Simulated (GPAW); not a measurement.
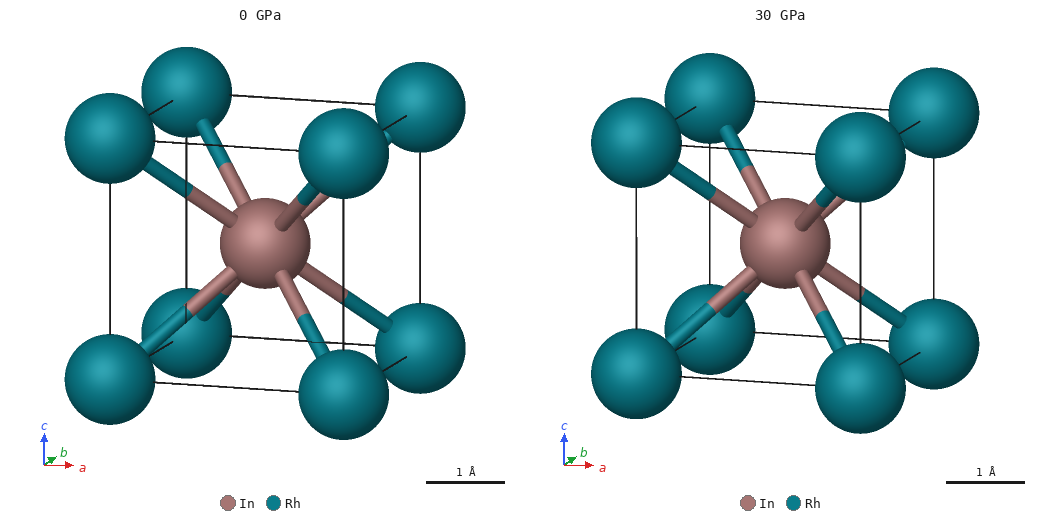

InRh, caesium chloride (CsCl, B2) type, space group Pm-3m (No. 221), relaxed (cell and atoms) under a series of hydrostatic pressures; the conventional cell is drawn at the lowest and the highest, to one scale (sticks follow a distance rule). The start was a structure as deposited in the Crystallography Open Database.

Alike in all runs: GPAW 26.7.0; functional PBEsol; potentials PAW data sets generated in the run's folder for this functional; cutoff 600 eV; k mesh 8 × 8 × 8 on the run's cell of 2 atoms; occupations fermi-dirac, width 0.05 eV; no spin polarisation; no spin-orbit coupling.

| pressure (GPa) | volume (Å³/atom) | a (Å) |
| --- | --- | --- |
| 0.0 | 16.281 | 3.193 |
| 2.0 | 16.095 | 3.181 |
| 5.1 | ? | ? |
| 10.0 | 15.475 | 3.140 |
| 19.9 | 14.859 | 3.097 |
| 30.0 | 14.349 | 3.062 |

> What equation of state do the given rows imply, and what volume does it predict for the missing row?

The fit gives V0 = 16.28 Å³/atom, B0 = 173 GPa and B0′ = 5.0, which puts the volume at 5.1 GPa at 15.84 Å³/atom. The run gave volume 15.835 Å³/atom; a 3.164 Å.

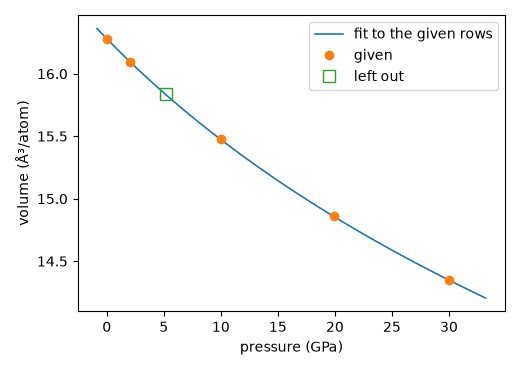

Volume against pressure, with the fit. The structure was kept in its own symmetry, so a change to another phase within this range wouldn't be seen.

Caveat: the grids may change between steps.

Time and hardware: 6 timed runs behind this (PBEsol cell relaxation; inputs of 2 atoms) took 23 to 42 s of wall time each (median 31 s), on one thread of Intel Xeon 6975P-C (Granite Rapids). The hosts were shared, so the times are rough.
